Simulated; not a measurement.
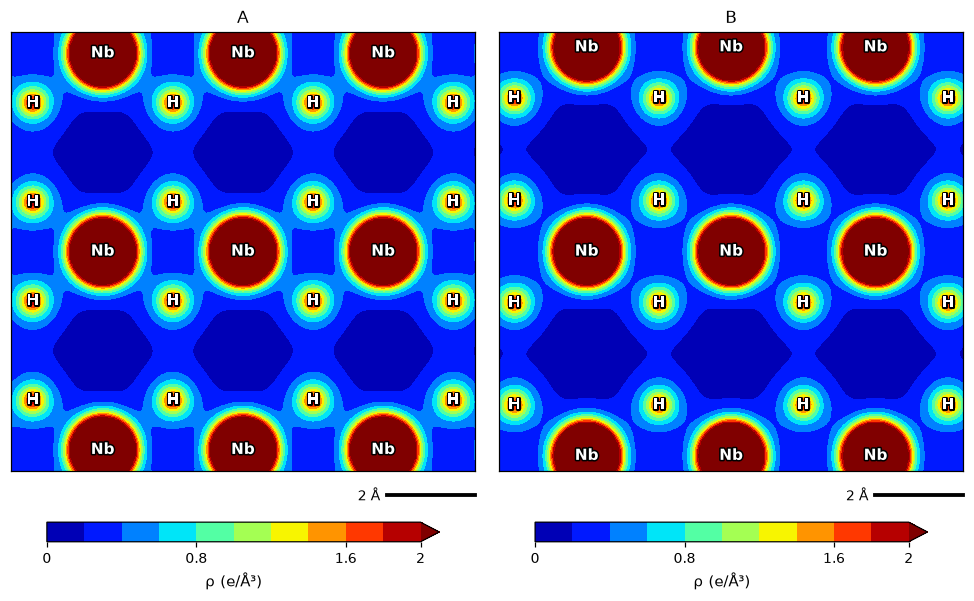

NbH$_{2}$. The valence charge density (pseudo) of two cells that differ in size, on the (010) plane of each (indices in the axes of the calculation cell), at one length scale and on one colour scale: B has 8.4 Å³ an atom and A 7.7.

Space group Fm-3m.

All numbers below come from an electronic-structure code, DFT PBEsol, scalar-relativistic, plane waves, PAW.

The larger cell:

```xyz
6
Lattice="2.3267 2.3267 0.0000 -2.3267 2.3267 0.0000 0.0000 0.0000 4.6535" Properties=species:S:1:pos:R:3 pbc="T T T"
Nb    0.0000    0.0000    0.0000
Nb    0.0000    2.3267    2.3267
H    -1.1634    1.1634    3.4901
H     1.1634    1.1634    3.4901
H     1.1634    1.1634    1.1634
H    -1.1634    1.1634    1.1634
```

The smaller cell: a = 3.195 Å, b = 3.195 Å, c = 4.518 Å, α = 90.00°, β = 90.00°, γ = 90.00°.

> What does the compression do to the bonding and the properties?

From the larger cell to the smaller, the shortest Nb–H contact goes from 2.02 to 1.96 Å, and the density at its midpoint from 0.61 to 0.71 e/Å³; the pressure goes from −14 to 0.0 GPa.

Run times: of two timed runs behind this (PBEsol single point; inputs of 6 atoms), the shorter took 6.6 s of wall time and the longer 6.9 s, on one thread of Arm Neoverse V2. The hosts were shared, so the times are rough. The program was a development build.
